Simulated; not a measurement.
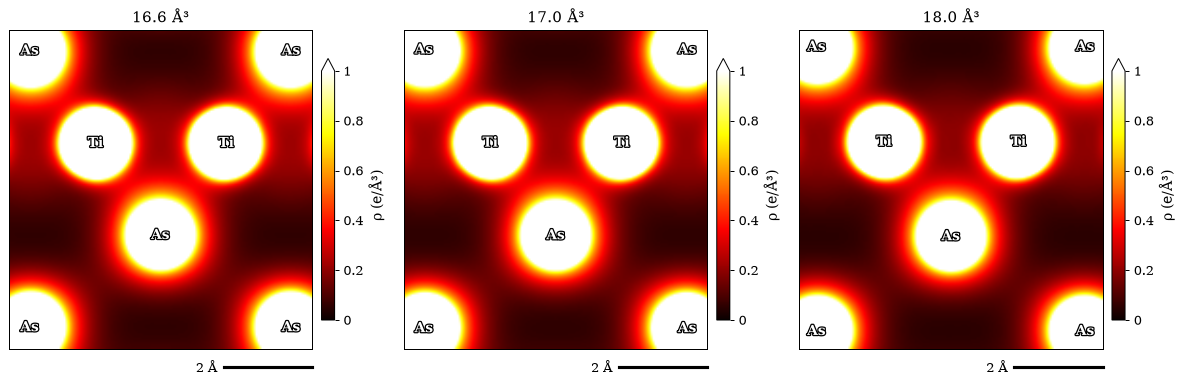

TiAs. The valence charge density (pseudo) of cells scaled evenly to different volumes (given per atom above each panel), on the (110) plane of each (indices in the axes of the cell below), at one length scale and on one colour scale.

A structure from a database of computed crystals, not necessarily the ambient phase.

Level of theory: Kohn-Sham DFT of a periodic cell, PBE, built-in PAW.

The density is the valence pseudo-density of a PAW calculation; it isn't the true density close to the nuclei.

The largest cell:

```xyz
4
Lattice="3.7524 0.0000 0.0000 -1.8762 3.2496 0.0000 0.0000 0.0000 6.1418" Properties=species:S:1:pos:R:3 pbc="T T T"
As    0.0000    2.1664    1.5355
As    1.8762    1.0832    4.6064
Ti    0.0000    0.0000    0.0000
Ti    0.0000    0.0000    3.0709
```

| volume (Å³/atom) | Ti–As contact in the plane (Å) | ρ at its midpoint (e/Å³) | pressure (GPa) | 
| --- | --- | --- | --- |
| 16.60 | 2.551 | 0.375 | 9.7 | 
| 16.96 | 2.569 | 0.366 | 6.6 | 
| 17.66 | 2.604 | ? | ? | 
| 18.02 | 2.622 | 0.338 | −1.2 | 
| 18.72 | 2.655 | 0.322 | −5.2 | 

> What values belong in the row with question marks?

Over the known rows ln ρ falls by 1.47 per Å of Ti–As distance (a least-squares line), which gives 0.347 e/Å³ at 2.604 Å; the calculation gives 0.347 e/Å³. For the pressure, a straight line in volume between the neighbouring rows gives 1.4 GPa; the calculation gives 1.1, lower because pressure rises ever faster on compression.

Run times: 5 timed runs behind this (PBE single point; inputs of 4 atoms) took 3.1 to 4.5 s of wall time each (median 3.8 s), on one thread of Intel Xeon at 2.3 GHz. Launch command: `dft run input.yaml --threads 1 --pin off --max-ram 3584MiB --backend cpu --events-out ev --progress --plain --runs-dir out`. The hosts were shared, and the program was a development build.
